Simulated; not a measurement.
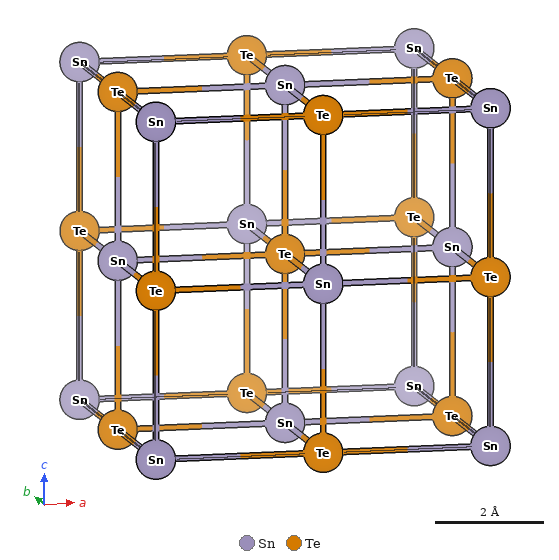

This ball-and-stick model is shown slightly off an axis. One conventional unit cell is framed, with atoms on its boundary repeated. Cell: a = 6.41 Å, b = 6.41 Å, c = 6.41 Å, α = 90.00°, β = 90.00°, γ = 90.00°.

The structure comes from a structure as deposited in the Crystallography Open Database. Earlier steps of the study, as a rule a relaxation of our own, may have changed the cell and positions, so they can lie some per cent off the listed ones. It went into a calculation with the program.

Q: In words:

A: It has the composition SnTe. It takes space group Fm-3m (No. 225) on a face-centred cubic lattice. The prototype is rock salt (NaCl type). There are 8 atoms in the cell: 4 Sn, 4 Te. Each Sn has six Te in an octahedral arrangement at about 3.2 Å. Each Te atom is coordinated by six Sn in an octahedral arrangement at about 3.2 Å. The bonds build a three-dimensional framework.

Theory: DFT LDA, scalar-relativistic, plane waves, PAW. Numerical settings: a 420 eV plane-wave basis, k-points about 0.17 Å⁻¹ apart, Gaussian smearing of 0.01 eV, no spin polarisation.

Q: What is the band gap, if any?

A: A semiconductor at this level, with a gap of 0.04 eV, direct.

Q: How are the electrons shared out in a Bader analysis?

A: Sn +0.61 e; Te -0.61 e.

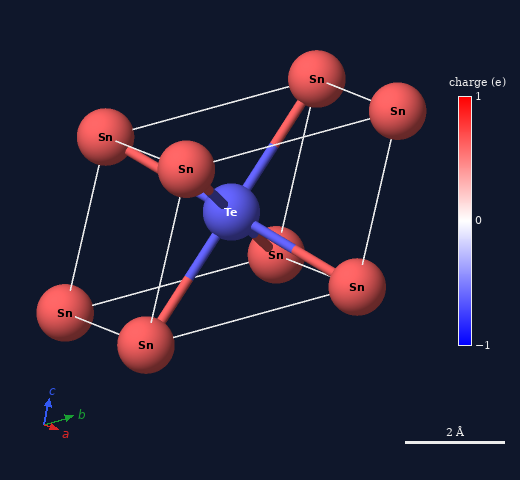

The atoms coloured by those charges. The run's cell of 2 atoms is drawn, so axes and origin can differ from the first picture.

Q: Is the structure in equilibrium?

A: No. All forces vanish to within 0.01 eV/Å. The pressure is -3.5 GPa, so the cell would contract.

A run of the LDA single point behind this (2 atoms in its input) took 21 s of wall time on one thread of Arm Neoverse V2. Launch command: `dft run input.yaml --threads 1 --pin off --max-ram 2560MiB --backend cpu --events-out ev --progress --plain --runs-dir out`. The host was shared with other jobs. The program was a development build.
